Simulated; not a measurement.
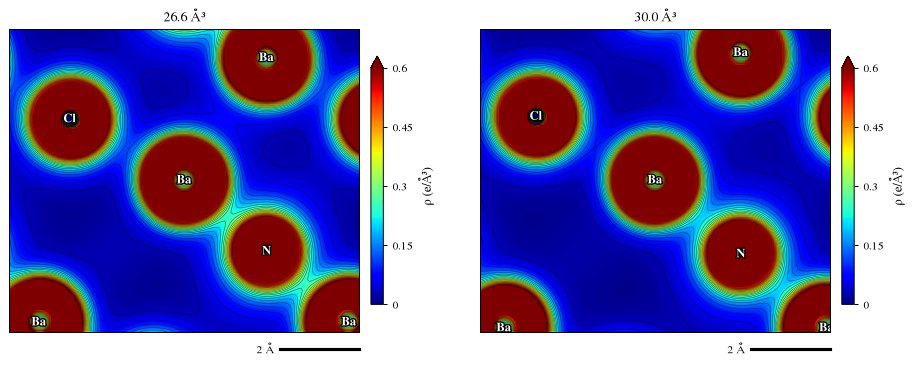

Ba2NCl. The valence electron density of cells scaled evenly to different volumes (given per atom above each panel), on the (101̄) plane of each (indices in the axes of the cell below), at one length scale and on one colour scale.

A structure from a database of computed crystals, not necessarily the ambient phase.

Level of theory: Kohn-Sham DFT of a periodic cell, PBE, built-in PAW.

The density is the valence pseudo-density of a PAW calculation; it isn't the true density close to the nuclei.

The largest cell:

```cif
data_structure
_symmetry_space_group_name_H-M 'P 1'
_symmetry_Int_Tables_number 1
_cell_length_a 4.2133
_cell_length_b 8.1685
_cell_length_c 4.2133
_cell_angle_alpha 104.945
_cell_angle_beta 60.000
_cell_angle_gamma 104.945
_cell_volume 119.88
loop_
_atom_site_label
_atom_site_type_symbol
_atom_site_fract_x
_atom_site_fract_y
_atom_site_fract_z
_atom_site_occupancy
Ba1 Ba 0.76854 0.30563 0.76854 1
Ba2 Ba 0.23146 0.69437 0.23146 1
Cl1 Cl 0.00000 0.00000 0.00000 1
N1 N 0.50000 0.50000 0.50000 1
```

| volume (Å³/atom) | Ba–N contact in the plane (Å) | ρ at its midpoint (e/Å³) | pressure (GPa) | gap on the mesh (eV) | 
| --- | --- | --- | --- | --- |
| 26.58 | 2.754 | 0.258 | 2.8 | 0.94 | 
| 28.84 | 2.830 | ? | ? | ? | 
| 29.97 | 2.866 | 0.209 | −2.4 | 1.19 | 

What values belong in the row with question marks?

Over the known rows ln ρ falls by 1.88 per Å of Ba–N distance (the line through the two), which gives 0.224 e/Å³ at 2.830 Å; the calculation gives 0.224 e/Å³. For the pressure, a straight line in volume between the neighbouring rows gives −0.7 GPa; the calculation gives −1.0, lower because pressure rises ever faster on compression. For the gap on the mesh, a straight line in volume between the neighbouring rows gives 1.11 eV; the calculation gives 1.13.

Time and hardware: 3 timed runs behind this (PBE single point; inputs of 4 atoms) took 6.4 to 7.7 s of wall time each, on 2 threads of Intel Xeon at 2.7 GHz. Launch command: `dft run input.yaml --threads 2 --pin off --max-ram 5120MiB --backend cpu --events-out ev --progress --plain --runs-dir out`. The hosts were shared, so the times are rough. The program was a development build.
